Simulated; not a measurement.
# Fermi surface of TiPd in space group Pm-3m

```xyz
2
Lattice="3.1800 0.0000 0.0000 0.0000 3.1800 0.0000 0.0000 0.0000 3.1800" Properties=species:S:1:pos:R:3 pbc="T T T"
Ti    1.5900    1.5900    1.5900
Pd    0.0000    0.0000    0.0000
```

Theory: DFT PBE, scalar-relativistic, plane waves, PAW; levels and slopes on a dense k mesh at the converged density. No spin polarisation. k mesh for the levels: 34×34×34. The geometry was not relaxed.

## 1. The sheets

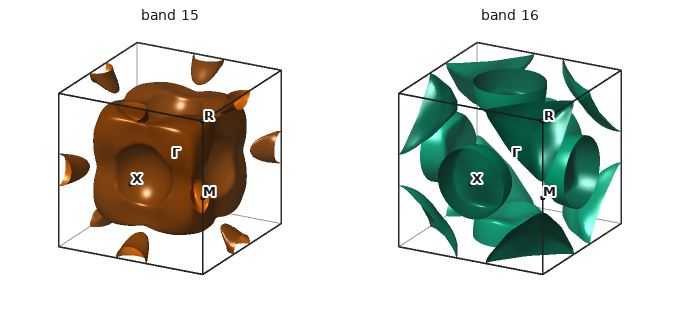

Computed Fermi surface of this crystal. Each panel holds one band. The brighter face of a sheet looks towards empty states.

**Describe the Fermi surface sheet by sheet.**

Two bands cross the Fermi level; this is a three-dimensional metal.

Band 15: one hole pocket centred at Γ (28 % of the zone) and three hole pockets centred at M (each 0.67 % of the zone).
Band 16: one electron pocket centred at R (17 % of the zone) and three electron pockets centred at X (each 4.3 % of the zone).
A pocket cut by a face of the zone is counted once with the part on the opposite face.
The shape of the surface of band 15 changes its kind within 0.05 eV of this level, so small parts may appear, vanish, join or separate.

**How large are the density of states and the plasma frequency?**

The density of states at the Fermi level is 3.4 states/eV per primitive cell. The intraband plasma frequency is 5.9 eV in all directions.

## 2. Weight on the atoms

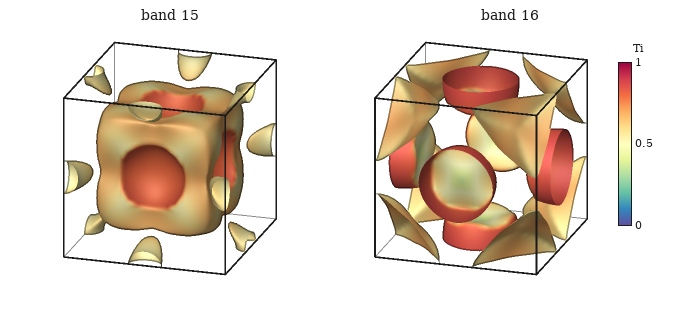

Fermi surface of this crystal, coloured by the weight of the states on Ti (Voronoi cells).

**How much Ti character do the sheets have, and what else?**

Band 15: Ti (68 %) and Pd (32 %). Band 16: Ti (70 %) and Pd (30 %).

## 3. Cuts and bands

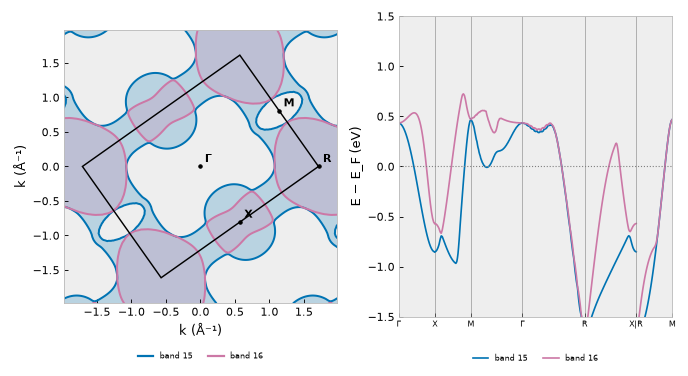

This crystal: cut through the Fermi surface in the plane through Γ, R and M, filled states shaded, and the bands that cross the Fermi level.

**Give each band's level at the labelled points, in eV from the Fermi level.**

| band | Γ | R | M | X |
| --- | --- | --- | --- | --- |
| band 15 | +0.43 | below | +0.47 | −0.85 |
| band 16 | +0.43 | below | +0.47 | −0.57 |

Negative values are filled states; "above" and "below" lie outside the plotted window.

Spin-orbit coupling is left out; with Pd it can split, shift or remove sheets. A magnetic state wasn't tried and may lie lower. Necks and pockets thinner than about two mesh steps aren't resolved, so separate pockets may in truth be joined.

The run (self-consistency and the dense mesh) took 33 s on 1 thread of Arm Neoverse V1 (shared host), peak memory 0.6 GiB.
